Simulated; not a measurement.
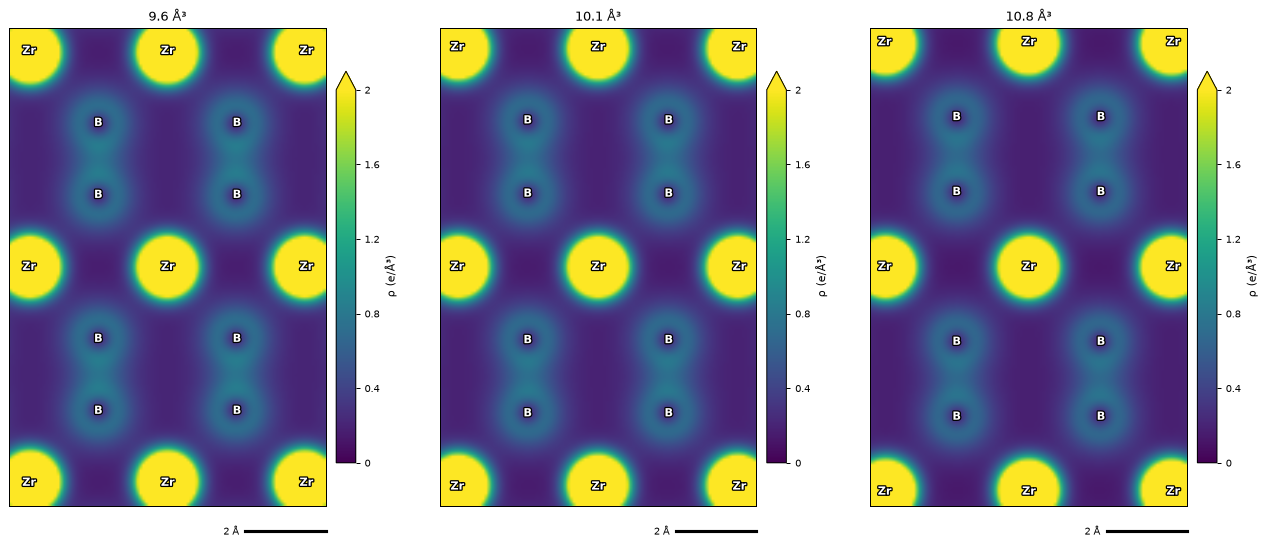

ZrB2. The valence pseudo-density of cells scaled evenly to different volumes (given per atom above each panel), on the (110) plane of each (indices in the axes of the cell below), at one length scale and on one colour scale.

All numbers below come from DFT, LDA, PAW with the program's default frozen-core files, scalar-relativistic.

In a PAW calculation such maps are meaningful between the atoms, not at the nuclei.

The largest cell:

```xyz
3
Lattice="3.2271 0.0000 0.0000 -1.6135 2.7947 0.0000 0.0000 0.0000 3.5890" Properties=species:S:1:pos:R:3 pbc="T T T"
Zr    0.0000    0.0000    0.0000
B     0.0000    1.8632    1.7945
B     1.6136    0.9316    1.7945
```

| volume (Å³/atom) | B–B contact in the plane (Å) | ρ at its midpoint (e/Å³) | pressure (GPa) | 
| --- | --- | --- | --- |
| 9.57 | 1.790 | 0.770 | 9.0 | 
| 9.77 | 1.803 | ? | ? | 
| 10.08 | 1.821 | 0.730 | −4.9 | 
| 10.79 | 1.863 | 0.681 | −19.3 | 

> What values belong in the row with question marks?

Over the known rows ln ρ falls by 1.68 per Å of B–B distance (a least-squares line), which gives 0.753 e/Å³ at 1.803 Å; the calculation gives 0.753 e/Å³. For the pressure, a straight line in volume between the neighbouring rows gives 3.5 GPa; the calculation gives 3.0, lower because pressure rises ever faster on compression.

Run times: 4 timed runs behind this (inputs of 3 atoms) took 6.4 to 6.8 s of wall time each, on one thread of Arm Neoverse N1. Launch command: `dft run input.yaml --threads 1 --pin off --max-ram 6144MiB --backend cpu --events-out ev --progress --plain --runs-dir out`. The hosts were shared with other jobs. The program was a development build.
